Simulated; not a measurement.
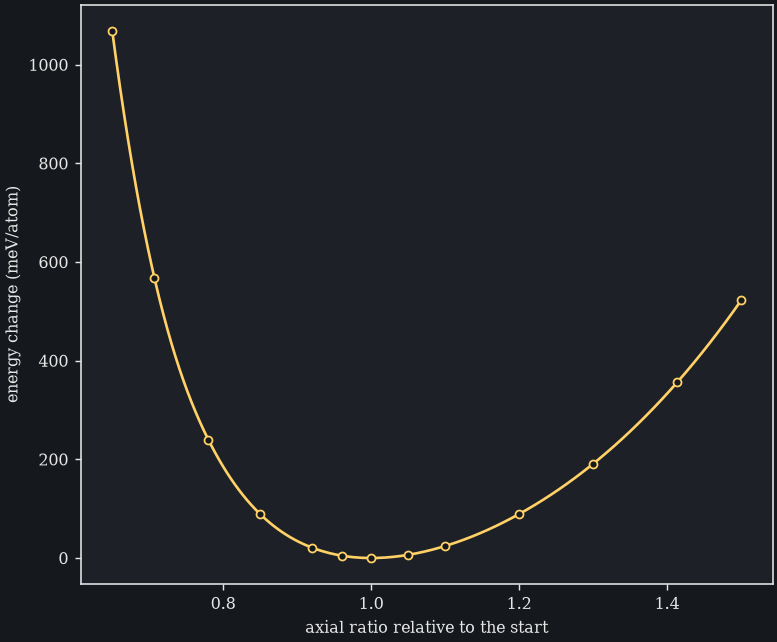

The plot gives the computed energy change against relative axial ratio for GaN, space group Fm-3m (No. 225).

The given structure:
```xyz
2
Lattice="0.0000 2.1352 2.1352 2.1352 0.0000 2.1352 2.1352 2.1352 0.0000" Properties=species:S:1:pos:R:3 pbc="T T T"
Ga    0.0000    0.0000    0.0000
N     2.1352    2.1352    2.1352
```

Method: deformation of a crystal at fixed volume, lengths along the axis scaled against those across it, fractional coordinates fixed, by plane-wave density functional theory with PAW datasets, free energies less that of the undisturbed cell, pressure positive in compression; scalar-relativistic. Level: r2SCAN, no spin polarisation.

```
       setting                              value
   wave cutoff                             500 eV
        k mesh                           12×12×12
   occupations                           Gaussian
smearing width                            0.05 eV
       k shift             (0, 0, 0) (mesh steps)
         start                           as given
          path                         tetragonal
axis direction  (0, 0, 1) (Cartesian unit vector)
```

From this curve and the settings, what does the calculation give for the pressure and gap on the k mesh at the same points?

The pressure goes from 77.3 GPa at relative axial ratio 0.650 to 47.4 GPa at 1.500, not monotonically, with a low of −8.5 GPa at 1.000, and changes sign near 0.86 and 1.17. The gap on the k mesh stays open and runs from 3.872 eV at relative axial ratio 0.650 to 0.588 eV at 1.500, with its least value, 0.440 eV, at 1.300.

| axial ratio relative to the start | pressure (GPa) | gap on the k mesh (eV) |
| --- | --- | --- |
| 0.650 | 77.3 | 3.872 |
| 0.707 | 43.0 | 2.220 |
| 0.780 | 16.0 | 0.975 |
| 0.850 | 1.5 | 0.538 |
| 0.920 | −5.9 | 0.562 |
| 0.960 | −7.9 | 0.683 |
| 1.000 | −8.5 | 0.907 |
| 1.050 | −7.6 | 0.747 |
| 1.100 | −5.3 | 0.592 |
| 1.200 | 2.8 | 0.454 |
| 1.300 | 14.8 | 0.440 |
| 1.414 | 32.2 | 0.498 |
| 1.500 | 47.4 | 0.588 |

Keep in mind: reference crystal is not relaxed.

Timing: 13 of the runs behind this (r2SCAN single point; inputs of 2 atoms) took 2.7 to 11 s of wall time each (median 7.2 s), on one thread of Intel Xeon at 2.7 GHz. Launch command: `dft run input.yaml --threads 1 --pin off --max-ram 2560MiB --backend cpu --events-out ev --progress --plain --runs-dir out`. The hosts were shared, so the times are rough. The program was a development build.
